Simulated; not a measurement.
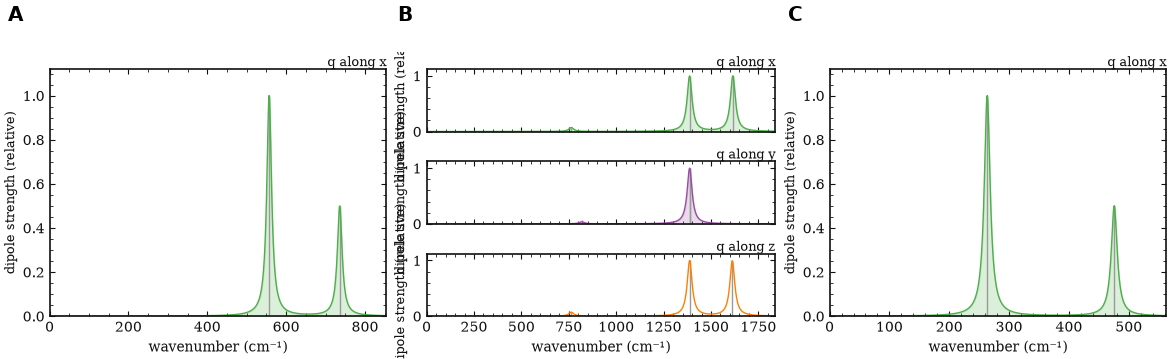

Each panel shows the polar optical modes, transverse and longitudinal, approaching the zone centre along x for one of these solids: BN, Fmm2 (No. 42), 8.8 Å³/atom; CaF₂, Fm-3m (No. 225), 12.8 Å³/atom; GaN, F-43m (No. 216), 11.0 Å³/atom.

Computed with an electronic-structure code: optical phonons of an insulator on the approach to the zone centre along x, y and z with the field of polar modes, imaginary frequencies are negative; plane waves with PAW datasets. Level: LDA, no spin polarisation.

**Match the panels to the solids.**

A is GaN (strongest line at 556.9, highest clear line at 735.8 cm⁻¹); B is BN (strongest line at 1615.3, highest clear line at 1615.3 cm⁻¹); C is CaF₂ (strongest line at 263.4, highest clear line at 475.7 cm⁻¹).

For GaN, limits of the calculation: response not fully shown to be converged on the k mesh.

Timing: 3 timed runs behind this (LDA phonon) needed 32 s to 1.8 min of wall time each, on one thread of various AMD EPYC and Intel Xeon processors. The hosts were shared, so the times are rough. The program was a development build.
